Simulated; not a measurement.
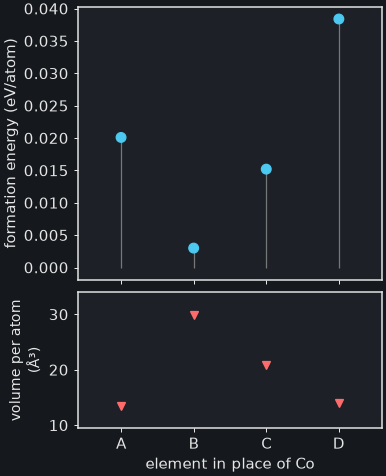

The plot gives the computed formation energies of the crystals made by putting other elements on the sites of Co, with the volume per atom below, for Co, space group P6_3/mmc (No. 194). The labels are replaced by letters. In alphabetical order the cases are: Cd; Ir; Pb; Rh.

Cell as given: a = 2.455 Å, b = 2.455 Å, c = 7.965 Å, α = 90.00°, β = 90.00°, γ = 120.00°; 4 atoms.

Method: elements put in turn on all sites of one element of the given relaxed cell, each crystal relaxed again keeping its symmetry; energy over elements is per atom, over the elements' standard states; plane waves with PAW datasets, Γ-centred k mesh; energies extrapolated to zero smearing. Level: PBEsol.

- wave cutoff: 420 eV

Crystals with magnetic elements were run with spin.

**Which letter stands for which element in place of Co?**

A: Rh (0.0201 eV/atom); B: Pb (0.0030 eV/atom); C: Cd (0.0152 eV/atom); D: Ir (0.0384 eV/atom).

Run times: 5 timed runs behind this (PBEsol cell relaxation; inputs of 4 atoms) needed 67 s to 5.3 min of wall time each (median 80 s), on one thread of Arm Neoverse V1. The hosts were shared, so the times are rough. The program was a development build.
